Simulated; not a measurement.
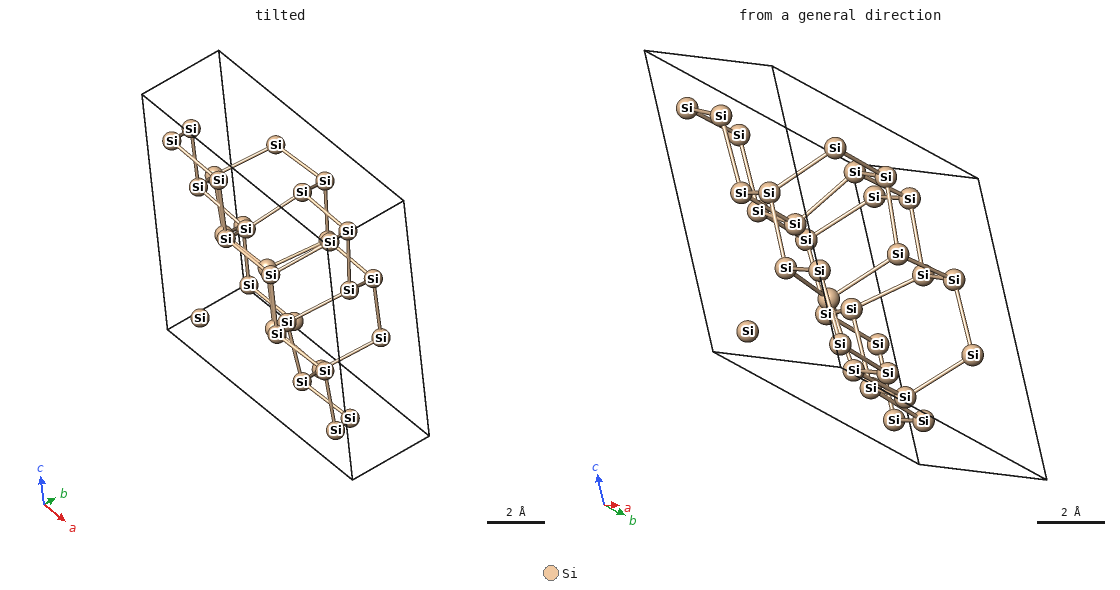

The image is a ball-and-stick drawing of a crystal, viewed slightly off an axis and from a general direction. One supercell is framed, with atoms on its boundary repeated. The host is Si, in a cell of 32 sites, and the cell carries a charge of -1.

**Spot the defect.**

A silicon vacancy. Around the empty site lie four Si at about 2.1 Å.

All computed values are from the program, DFT PBE, scalar-relativistic, plane waves, PAW. Settings: a kinetic-energy cutoff of 420 eV, k-grid 2×2×2, Gaussian smearing of 0.02 eV, collinear spins.

**Does the cell have a net magnetic moment?**

No net moment in this solution; with an odd number of electrons that comes from partly filled bands.

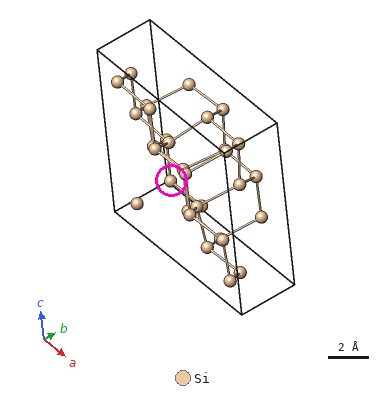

The same cell with a ring at the defect's site.

The atoms were relaxed in the host's cell with DFT PBE, scalar-relativistic, plane waves, PAW.

The PBE relaxation behind this (31 atoms in its input) needed 2.8 min of wall time on 8 threads of Arm Neoverse V1, with a peak memory of 2.4 GiB. The machine was shared with other jobs. The program was a development build.
